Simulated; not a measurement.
**AlPd₅I₂: single-point calculation**

- system: AlPd₅I₂ (I4/mmm, 8 atoms in the cell)
- method: DFT with PBE, PAW plane waves, no spin polarisation

The structure derives from an entry of the Crystallography Open Database. Figures and captions count atoms from 1; the log counts them from 0 in places.

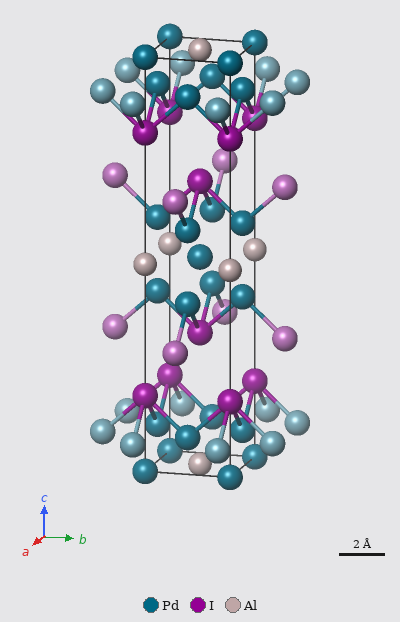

**Figure 1.** The structure as given in the input (ball-and-stick view of the cell 2 times as large as that of the calculation, set on its symmetry axes, seen slightly off an axis; neighbours outside the cell are drawn fainter).

**Summary**

| quantity | value |
| --- | --- |
| outcome | converged |
| space group (tolerance 0.01 Å) | I4/mmm (139) |
| electrons treated | 127 |
| free energy | −50430.7052 eV |
| Fermi energy | 14.270 eV |
| pressure | 8.09 GPa |
| largest force (length of the vector) | 0.603 eV/Å |
| hardware | 1 thread of Arm Neoverse V1, 24 GiB of memory available, shared host |
| wall time | 13 s |
| peak memory | 0.48 GiB |

**Notes**

The cell holds an odd number of electrons but the run has no spin polarisation, so it comes out as a metal. The cell is under a pressure of 8.1 GPa at this level, so it is not at its equilibrium volume.

**Input file**
```yaml
crystal:
  lattice:
    - [0.0, 4.01128, 0.0]
    - [4.01128, 0.0, 0.0]
    - [2.00564, 2.00564, -9.681223]
  atoms:
    - { symbol: Pd, position: [0.0, 0.0, 0.0] }
    - { symbol: I, position: [0.18277, 0.18277, 0.63446] }
    - { symbol: I, position: [0.81723, 0.81723, 0.36554] }
    - { symbol: Pd, position: [0.58894, 0.08894, 0.82212] }
    - { symbol: Pd, position: [0.08894, 0.58894, 0.82212] }
    - { symbol: Pd, position: [0.41106, 0.91106, 0.17788] }
    - { symbol: Pd, position: [0.91106, 0.41106, 0.17788] }
    - { symbol: Al, position: [0.5, 0.5, 0.0] }
  symmetry: { tolerance: 0.0003 }
kpoints:
  mp_grid: { grid: [5, 5, 5], shift: [0, 0, 0] }
magnetization:
  spin_polarized: false
scf:
  occupations: { method: fermi_dirac }
hamiltonian:
  pseudopotentials: { kind: paw }
  xc: pbe
basis:
  ecutwfc: 420
output:
  forces: true
  stress: true
  eigenvalues: true
```

Launched with:
```bash
dft run input.yaml --threads 1 --pin off --max-ram 2560MiB --backend cpu --events-out ev --progress --plain --runs-dir out
```

**Output**
```
Engine: dft, aarch64-unknown-linux-gnu
Pseudopotentials: kind: paw
Pseudopotential: Pd, paw, valence charge 18, recommended cutoff 420 eV (normal), Pd.paw
Pseudopotential: I, paw, valence charge 17, recommended cutoff 420 eV (normal), I.paw
Pseudopotential: Al, paw, valence charge 3, recommended cutoff 420 eV (normal), Al.paw
Functional definition: PBE
  parameter kappa = 0.804
  parameter beta = 0.06672455060314922
  exchange = pbe_x(kappa = kappa, mu = beta*pi^2/3)
  correlation = pbe_c(beta = beta)
Crystal: 8 atoms, lattice volume = 155.774 Å³
Basis set: ecut = 420 eV, 3061 PW (Γ), exchange–correlation on 54×54×144 points (8 copies of the dense FFT grid, shifted against one another)
Bands: 77, of which v1, the nominal top of the filled ones, is band 64 counted from 1 (63 counted from 0)
Symmetry: 16 space group operations
Space group: I4/mmm (ITA 139), of the structure as read, at distance tolerance 1.6e-3 Å
k-points: 18 of 125
Non-local potential: Pd, projectors of the file, l = 0: 2, l = 1: 2, l = 2: 2, l = 3: 1
Non-local potential: I, projectors of the file, l = 0: 2, l = 1: 2, l = 2: 2, l = 3: 2
Non-local potential: Al, projectors of the file, l = 0: 2, l = 1: 2, l = 2: 1
PAW form: soft (Blöchl's): semilocal exchange-correlation on the pseudo side does not see the compensation charge
PAW one-centre angular grid: Pd, 590 points (default); XC on 64 Gauss nodes
PAW one-centre angular grid: I, 590 points (default); XC on 64 Gauss nodes
PAW one-centre angular grid: Al, 110 points (default); XC on 64 Gauss nodes
Initial density: superposition of atomic densities (neutral atoms: chi_scale 0, normalization atom), corrected by the library's trained network
Initial wavefunctions: pseudopotential atomic-orbital guess
Functional: x = pbe(κ = 0.804, μ = 0.2195149727645171), c = pbe(β = 0.06672455060314922)
SCF iter   1: F=—  HF=-50430.703160 eV  |F-HF|=—  |Δ(HF+E_count)|=         —  Δρ=3.03e-3  dr2=1.83e-2  ethr=1.77e-3  ⟨swp⟩=6.1  Hψ=5341  notcnv=0  defer=23
preconditioner: auto → LDOS  [metal: Δε(μ)=0.029 eV  Ē_g=8.828 eV  σ=0.100 eV  W_gap=0.07  n_scr=52 (ndim 8)  ℏωp=24.4 eV  f_vac=0.074  D(μ)=2.24/eV (n_scr^D=12)  β→1.0]
SCF iter   2: F=—  HF=-50430.707379 eV  |F-HF|=—  |Δ(HF+E_count)|=   4.22e-3  Δρ=2.33e-3  dr2=1.40e-2  ethr=1.44e-5  ⟨swp⟩=2.0  Hψ=2293  notcnv=0  defer=34
SCF iter   3: F=—  HF=-50430.705293 eV  |F-HF|=—  |Δ(HF+E_count)|=   2.09e-3  Δρ=4.37e-4  dr2=3.72e-4  ethr=1.10e-5  ⟨swp⟩=2.0  Hψ=1853  notcnv=0  defer=34
SCF iter   4: F=—  HF=-50430.705283 eV  |F-HF|=—  |Δ(HF+E_count)|=   1.02e-5  Δρ=1.37e-4  dr2=3.98e-5  ethr=2.93e-7  ⟨swp⟩=2.0  Hψ=2108  notcnv=0  defer=34
SCF iter   5: F=—  HF=-50430.705201 eV  |F-HF|=—  |Δ(HF+E_count)|=   8.20e-5  Δρ=4.07e-5  dr2=3.38e-6  ethr=3.13e-8  ⟨swp⟩=2.0  Hψ=2111  notcnv=0  defer=34
SCF iter   6: F=—  HF=-50430.705201 eV  |F-HF|=—  |Δ(HF+E_count)|=   1.08e-7  Δρ=1.68e-5  dr2=8.72e-7  ethr=2.66e-9  ⟨swp⟩=2.0  Hψ=1903  notcnv=0  defer=34
SCF iter   7: F=-50430.705201 eV  HF=-50430.705201 eV  |F-HF|=1.69e-8  |Δ(HF+E_count)|=   7.27e-8  Δρ=5.13e-6  dr2=4.00e-8  ethr=7.87e-11  ⟨swp⟩=10.3  Hψ=6643  notcnv=0
SCF 1 converged in 7 iterations: F = -50430.705201 eV  dr2 = 4.00e-8
  greatest PAW one-centre occupation: 0.999 electrons in one spin orbital (limit 2), on the Pd atom at site 5 (counted from 0), in its partial waves of l = 0
```

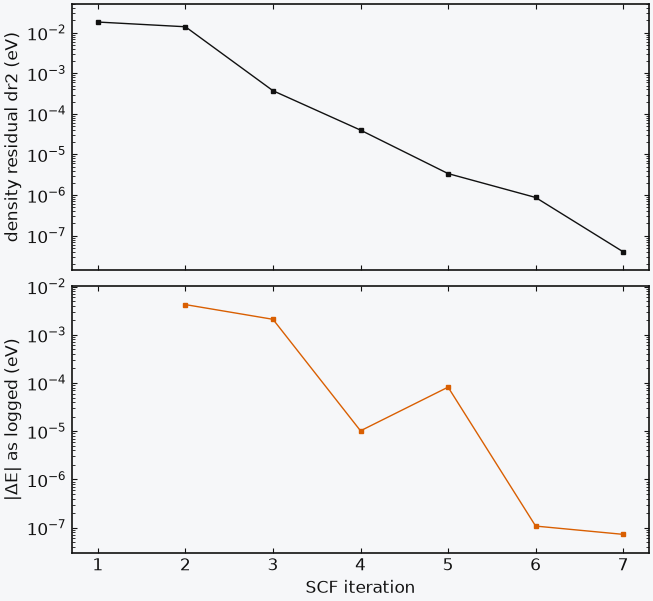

**Figure 2.** Convergence of the self-consistent field: density residual dr2 and size of the energy change against the SCF iteration. The residual falls at every step.

```
SCF converged after 7 iterations
Free energy (F): -50430.705201 eV
Harris-Foulkes:  -50430.705201 eV  (|F-HF|=1.69e-8)
Internal energy: -50430.622365 eV  (E = F + TS)
E sigma→0 (E₀):  -50430.663783 eV
Entropy (-TS):   -0.082836 eV (-10.354 meV/atom)
Fermi energy:    14.269747 eV
--- Per-component energies (eV) ---
  E_band       = -1709.220343
  E_kinetic    = 2985.361245
  E_local      = -19174.564416  (includes V_loc(G=0)·N_el)
  E_nonlocal   = 915.808022
  E_hartree    = 8702.221754
  E_xc         = -1144.605568
  E_vxc        = -1351.759565  (∫ρ·V_xc dr)
  E_paw        = -28854.221741  (= ΣΔE_a)
  E_vpaw       = -2488.515808  (= ΣTr[D̂ρ^β])
  E_aug_tail   = 0.000913  (compensation charges beyond the density's cutoff)
  E_ewald      = -13860.622574
  E_smearing   = -0.082836  (= −TS)
  E_closure    = -0.000000  (closes the sum)
  Σ components = -50430.705201   (vs F -50430.705201, Δ=0.00e0)
--- Forces (eV/Å), atoms counted from 1 ---
  atom   1  Pd     0.00000000    -0.00000000    -0.00000000
  atom   2  I     -0.00000000     0.00000000     0.60275271
  atom   3  I      0.00000000     0.00000000    -0.60275271
  atom   4  Pd     0.00000000     0.00000000     0.30073513
  atom   5  Pd     0.00000000    -0.00000000     0.30073513
  atom   6  Pd    -0.00000000     0.00000000    -0.30073513
  atom   7  Pd    -0.00000000     0.00000000    -0.30073513
  atom   8  Al     0.00000000     0.00000000     0.00000000
  max |Σ_I F_I| component: 1.11e-16 eV/Å
--- Stress (GPa, compression-positive) ---
        7.688272       0.000000      -0.000000
        0.000000       7.688272       0.000000
       -0.000000       0.000000       8.883433
  P = ⅓ Tr σ = 8.0867 GPa (80.867 kbar)
--- Band table (eV; the first three rows and the last of 18) ---
  k-point 0: bands = ["-70.2109", "-70.0136", "-70.0089", "-69.9893", "-69.9890", "-36.0404", "-36.0404", "-36.0117", "-35.8363", "-35.8363", "-35.8318", "-35.8007", "-35.7923", "-35.7623", "-35.7623", "-35.7436", "-35.6435", "-35.6435", "-35.6401", "-35.6401", "-31.7347", "-31.7342", "-31.7178", "-31.7178", "-31.7162", "-31.7162", "-31.6588", "-31.6583", "-31.6558", "-31.6550", "-0.0542", "0.4962", "6.1538", "7.6257", "8.5113", "9.1729", "9.1729", "9.3662", "9.4662", "9.5370", "9.5370", "9.6283", "9.8623", "10.0083", "11.0067", "11.0067", "11.3599", "11.6202", "11.6202", "11.9048", "12.0083", "12.1429", "12.1429", "12.3838", "12.7373", "12.9965", "13.0275", "13.2232", "13.2232", "13.3398", "13.9726", "13.9784", "14.3322", "14.3322", "14.7558", "17.2372", "17.4100", "17.4100", "18.6333", "18.8740", "20.1550", "20.2275", "20.2275", "20.4685", "21.2039", "22.4545", "23.5298"]
  k-point 1: bands = ["-70.2109", "-70.0136", "-70.0089", "-69.9893", "-69.9890", "-36.0404", "-36.0404", "-36.0117", "-35.8363", "-35.8363", "-35.8318", "-35.8006", "-35.7923", "-35.7623", "-35.7623", "-35.7436", "-35.6435", "-35.6435", "-35.6401", "-35.6401", "-31.7347", "-31.7342", "-31.7178", "-31.7178", "-31.7162", "-31.7162", "-31.6588", "-31.6583", "-31.6558", "-31.6550", "-0.0488", "0.4883", "6.1862", "7.6547", "8.3958", "9.1943", "9.1943", "9.3397", "9.4662", "9.4958", "9.4958", "9.6275", "9.8759", "10.0083", "11.0839", "11.0839", "11.4284", "11.5959", "11.5959", "12.0083", "12.0119", "12.1468", "12.1468", "12.3925", "12.7341", "12.9865", "13.0275", "13.0514", "13.0514", "13.3352", "13.9726", "13.9784", "14.5371", "14.5386", "14.5386", "17.2762", "17.2762", "17.5211", "18.5941", "18.8518", "20.1647", "20.3741", "20.3741", "20.4221", "21.1986", "21.9788", "23.0613"]
  k-point 2: bands = ["-70.2109", "-70.0136", "-70.0089", "-69.9893", "-69.9890", "-36.0404", "-36.0404", "-36.0117", "-35.8363", "-35.8363", "-35.8318", "-35.8006", "-35.7923", "-35.7623", "-35.7623", "-35.7436", "-35.6435", "-35.6435", "-35.6401", "-35.6401", "-31.7348", "-31.7342", "-31.7178", "-31.7178", "-31.7162", "-31.7162", "-31.6588", "-31.6583", "-31.6558", "-31.6550", "-0.0398", "0.4753", "6.2413", "7.7342", "8.1766", "9.2459", "9.2459", "9.3129", "9.4146", "9.4146", "9.4663", "9.6262", "9.8902", "10.0082", "11.2452", "11.2452", "11.5012", "11.5222", "11.5222", "12.0084", "12.1564", "12.1564", "12.2473", "12.4073", "12.7285", "12.8261", "12.8261", "12.9738", "13.0275", "13.3276", "13.9727", "13.9785", "14.1821", "14.8320", "14.8320", "17.0504", "17.0504", "18.0702", "18.4583", "18.8172", "20.1794", "20.2707", "20.6387", "20.6387", "21.1905", "21.4420", "22.5494"]
  k-point 17: bands = ["-70.2063", "-70.0024", "-70.0023", "-70.0004", "-70.0000", "-36.0846", "-36.0405", "-36.0360", "-35.8809", "-35.8142", "-35.8064", "-35.7584", "-35.7579", "-35.7565", "-35.7450", "-35.7258", "-35.7236", "-35.7100", "-35.5998", "-35.5993", "-31.7335", "-31.7334", "-31.7185", "-31.7183", "-31.7167", "-31.7166", "-31.6571", "-31.6570", "-31.6558", "-31.6558", "0.6874", "0.7530", "7.5204", "8.3389", "8.6324", "8.7458", "8.9689", "9.2617", "9.6372", "9.9093", "10.0325", "10.1857", "10.4497", "10.4595", "10.5877", "10.7797", "10.9035", "11.0722", "11.1956", "11.3134", "11.4766", "11.7526", "12.0755", "12.1301", "12.1357", "12.4782", "12.5355", "12.5486", "12.5504", "12.8075", "13.2741", "13.3223", "13.7568", "13.8400", "15.0833", "15.1208", "15.3732", "17.4757", "17.9236", "18.5533", "18.8611", "20.5744", "20.8474", "21.2117", "21.7930", "22.2761", "22.3590"]
```

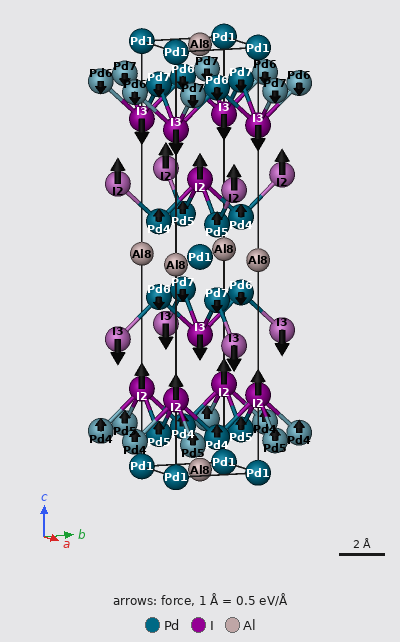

**Figure 3.** Forces on the atoms as black arrows (ball-and-stick view of the cell 2 times as large as that of the calculation, set on its symmetry axes, seen at an oblique angle; neighbours outside the cell are drawn fainter; atoms are numbered from 1 in the order of the input). The largest act on I2, I3 (0.60 eV/Å); Pd4, Pd5, Pd6, Pd7 (0.30 eV/Å). The geometry is not a stationary point of this energy.
